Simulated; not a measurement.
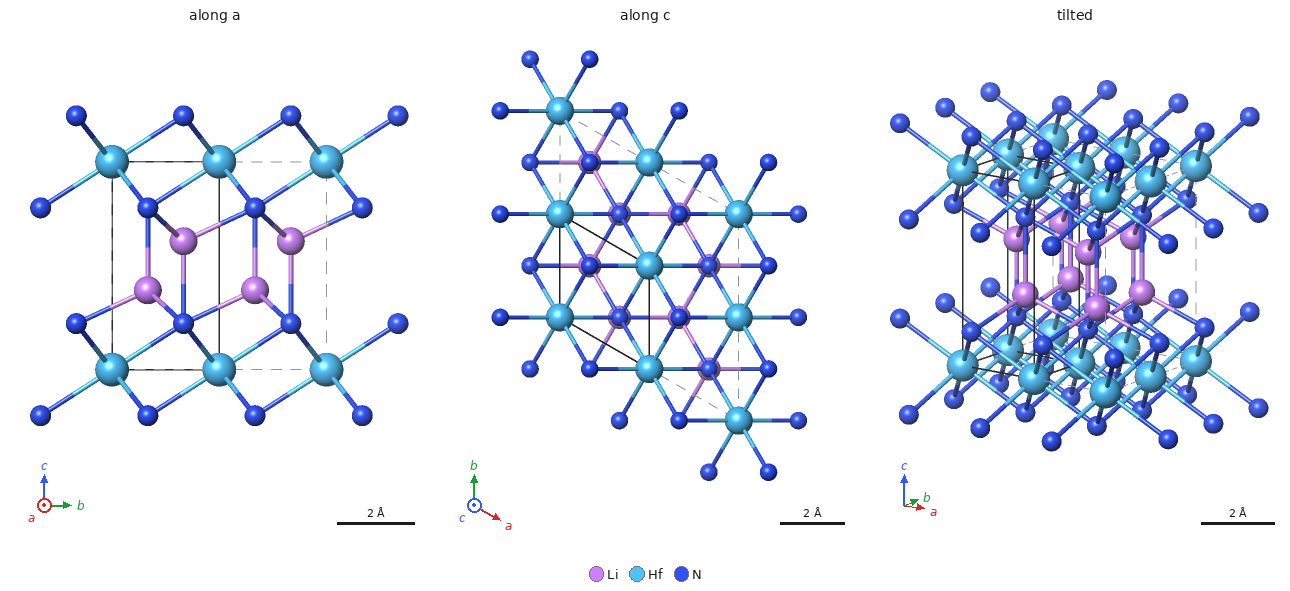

The image is a ball-and-stick drawing of a crystal, viewed along the a axis, along the c axis and slightly off an axis. One conventional unit cell is drawn solid; the view covers 2×2×1 cells. Some atoms of the next cells are drawn as well.

Write a short crystallographic description.

- Its composition is Li$_{2}$HfN$_{2}$.
- Space group: P-3m1 (No. 164). Lattice: primitive hexagonal.
- It belongs to the family called CaAl₂Si₂ type.
- Content of the cell: 2 Li, 1 Hf, 2 N (Z = 1).
- Each Li atom is coordinated by four N in a distorted tetrahedral arrangement at about 2.1 Å. Hf is coordinated by six N in an octahedral arrangement at about 2.2 Å. The coordination shell of N holds four Li and three Hf (about 2.1 Å to Li, 2.2 Å to Hf). Some metal-metal contacts may not be counted.
- With all bonds counted the structure is a three-dimensional framework. Leaving out the bonds to Li, what remains is HfN2 layers parallel to (001).

The structure comes from a structure listed in the Materials Project. The final geometry of a relaxation with DFT, PBEsol, plane waves, PAW is shown.

PAW datasets: the set soft_1.

Time and hardware: the PBEsol relaxation behind this (5 atoms in its input) took 29 s (wall time) on 2 threads of Intel Xeon at 2.5 GHz (Skylake/Cascade Lake), with a peak memory of 0.41 GiB. Command: `dft run input.yaml --threads 2 --pin off --max-ram 2211MiB --backend cpu --events-out ev --progress --plain --runs-dir out`. The host was shared, and the program was a development build.
